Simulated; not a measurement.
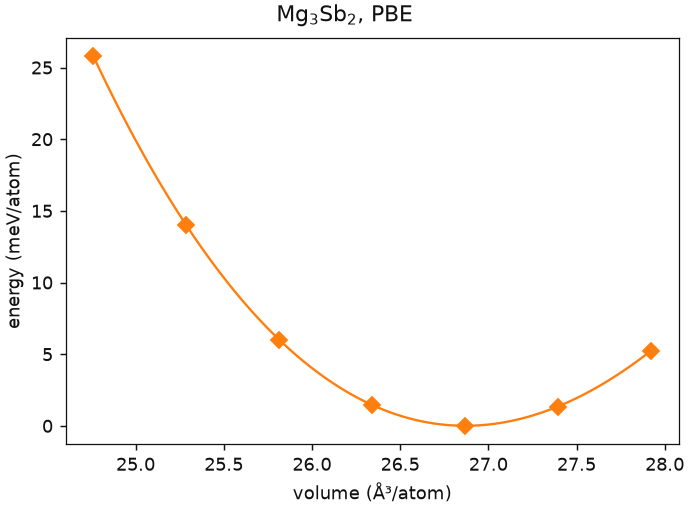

The plot gives the computed energy against volume for Mg₃Sb₂, space group P-3m1 (No. 164).

Cell as given: a = 4.582 Å, b = 4.582 Å, c = 7.244 Å, α = 90.00°, β = 90.00°, γ = 120.00°; 5 atoms.

How it was computed, with an electronic-structure code: all-electron LAPW DFT, no spin polarisation; energies at scaled volumes of the given cell, shape and fractions fixed, counted from the fit's minimum, third-order Birch-Murnaghan fit. Level: PBE.

k mesh 7×7×4; occupations Fermi–Dirac; smearing width 0.05 eV; potentials all electron LAPW, scalar relativistic; program settings basis error eV/atom 0.001.

Give the fitted equation-of-state parameters.

A third-order Birch–Murnaghan fit gives V0 = 26.87 Å³/atom, B0 = 43.4 GPa and B′ = 4.2.

Caveats: the atomic fractions, and in a volume scan the shape, are frozen while scaling, which makes layered, chain and framework solids too stiff.

The computed values:

```tsv
volume (Å³/atom)	energy (meV/atom)
24.76	25.78
25.29	13.99
25.82	6.00
26.34	1.45
26.87	0.00
27.40	1.35
27.92	5.24
```

The PBE equation of state behind this (5 atoms in its input) took 55 s of wall time on 4 threads of Intel Xeon Platinum 8259CL (Skylake/Cascade Lake). The host was shared with other jobs. The program was a development build.
